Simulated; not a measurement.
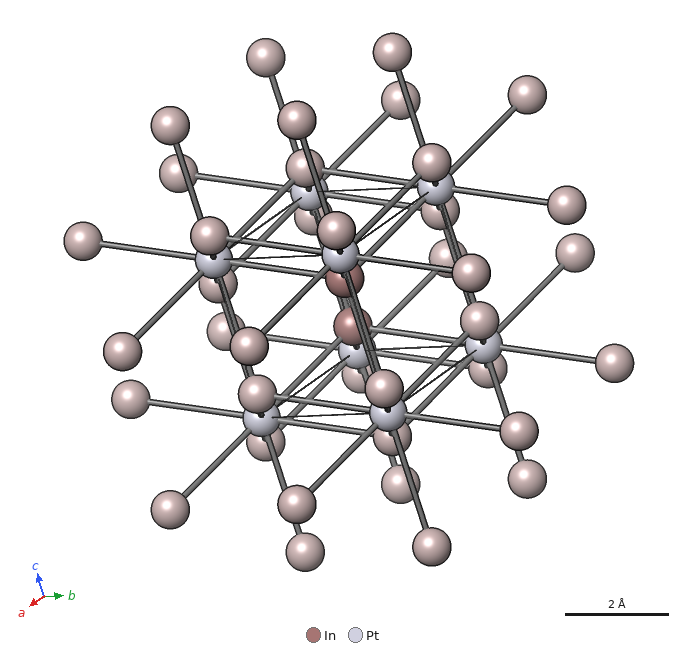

View slightly off an axis, drawn as a ball-and-stick model. The wireframe shows the simulation cell. Bonded atoms from the next cells complete the picture, in fainter colours.

```
CELL_PARAMETERS angstrom
0.00000 3.23839 3.23839
3.23839 0.00000 3.23839
3.23839 3.23839 0.00000
ATOMIC_POSITIONS crystal
In 0.25000 0.25000 0.25000
In 0.75000 0.75000 0.75000
Pt 0.00000 0.00000 0.00000
```

Results below were computed with DFT PBE, scalar-relativistic, plane waves, PAW; the settings were plane waves up to 420 eV, k-point mesh 12×12×12, Gaussian smearing of 0.1 eV, no spin polarisation.

**What are the atomic charges by Bader's partition?**

In +0.62 e; Pt -1.24 e.

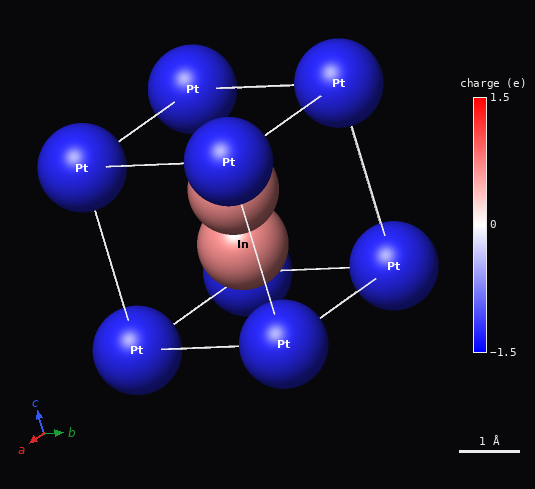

The atoms coloured by those charges.

The starting point was a structure as deposited in the Crystallography Open Database. Earlier steps of the study may have refined or changed the cell and positions. It went into a calculation with the program.

Time and hardware: a run of the PBE single point behind this (3 atoms in its input) took 38 s of wall time on one thread of Arm Neoverse V2. The host was shared, so the time is rough. The program was a development build.
